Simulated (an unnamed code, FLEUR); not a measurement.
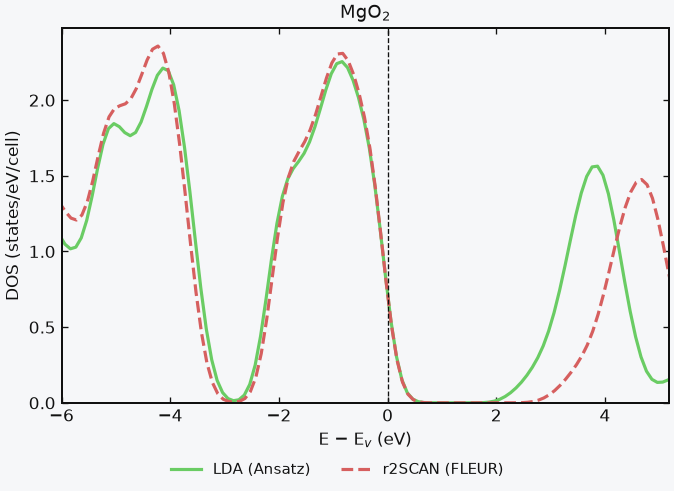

Total densities of states of MgO2, space group R-3m, 3 atoms in the primitive cell (a = 3.210 Å, c = 10.482 Å (hexagonal axes)), by two methods on the same cell. The DOS curves are built from the levels of the k mesh with Gaussians 0.55 eV wide, which also blur the band edges; ripples of that width can come from the mesh. Each is counted from its own valence-band top.

Question: What changes from one method to the other?

Answer: LDA (unnamed code) gives a gap of 2.19 eV and r2SCAN (FLEUR) gives a gap of 2.95 eV.

Settings. LDA (unnamed code): unnamed-code PAW, no spin polarisation, no spin-orbit coupling, 10×10×10 k mesh, 420 eV cutoff, Fermi-Dirac smearing of 0.05 eV (unnamed code). r2SCAN (FLEUR): all-electron, no spin polarisation, no spin-orbit coupling, 10×10×10 k mesh, Fermi-Dirac smearing of 0.05 eV (FLEUR).

Gaps are the smallest over all k points computed. The two runs differ in program as well. LDA, GGA and most meta-GGA functionals understate gaps. The cell comes from a database of computed structures, and whether it is the stable form of this composition wasn't checked. LDA (unnamed code): the PAW data sets were made with another functional. r2SCAN (FLEUR): the meta-GGA is that of a development version, with a GGA for the radial functions and cores and without core tails. The cell is at −10 GPa in LDA.

Wall times with 3 atoms in the input: LDA band structure in the unnamed code, 4.5 s on one thread of Intel Xeon at 2.3 GHz. The hosts were shared with other jobs. The unnamed code was a development build.
